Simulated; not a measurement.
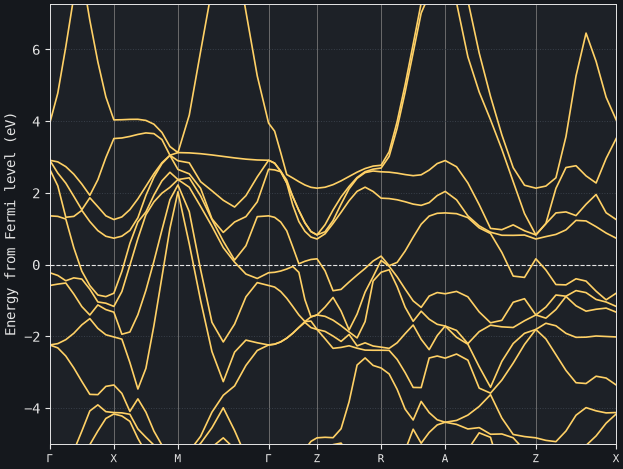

Band structure. Energies are counted from the Fermi level. The path runs straight from each named point to the next.

What lattice type does the k path imply?

Answer. A primitive tetragonal lattice: the path Γ–X–M–Γ–Z–R–A–Z–X runs through the special points of its Brillouin zone.

System: VIr, space group P4/mmm (No. 123), 2 atoms in the cell.

Computed with an electronic-structure code: DFT, r2SCAN, all-electron PAW with datasets made for the crystal, scalar-relativistic, no spin polarisation, 13×13×10 k mesh, 280 eV cutoff, Fermi-Dirac smearing of 0.05 eV.

Is there a gap at the Fermi level?

Answer. A metal: 4 bands cross the Fermi level along this path.

The run has no spin polarisation, so a magnetic state may lie lower. Spin-orbit coupling is left out, which matters for Ir.

Timing: the run behind this (2 atoms in its input) took 53 s of wall time on one thread of Arm Neoverse V1. The host was shared with other jobs. The program was a development build.
